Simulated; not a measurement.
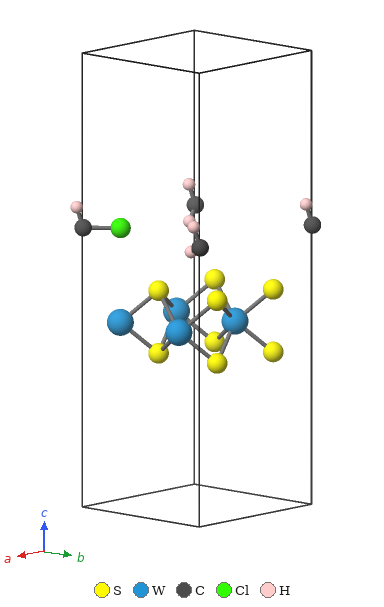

The crystal in a ball-and-stick representation, seen from a general direction. Thin lines show the simulation cell, with boundary atoms drawn in all their periodic places. Cell: a = 6.314 Å, b = 6.314 Å, c = 22.861 Å, α = 90.00°, β = 90.00°, γ = 120.00°.

Caption:

Its composition is H₃W₄CS₈Cl. It has 17 atoms to the cell (3 H, 4 W, 1 C, 8 S, 1 Cl). S is surrounded by three W in a trigonal pyramidal arrangement at about 2.4 Å. The coordination shell of W holds six S in a trigonal prismatic arrangement at about 2.4 Å. The neighbours of C are three H and one Cl in a distorted tetrahedral arrangement (about 1.1 Å to H, 1.8 Å to Cl). Around each Cl lies one C at about 1.8 Å. The coordination shell of H holds one C at about 1.1 Å. Not all metal-metal contacts are counted.

Its origin is a structure as deposited in the Crystallography Open Database, from which, or from its relaxed cell, a slab was cut and an adsorbate added. The atoms were relaxed in a fixed cell with DFT PBE+D3(BJ), scalar-relativistic, plane waves, PAW, but for four held in place.

Run time: the PBE+D3(BJ) relaxation behind this (17 atoms in its input) took 13 min on 2 threads of Arm Neoverse V1, with a peak memory of 1.2 GiB. Command: `dft run input.yaml --threads 2 --pin off --max-ram 6144MiB --backend cpu --events-out ev --progress --plain --runs-dir out`. The host was shared, so the time is rough. The program was a development build.
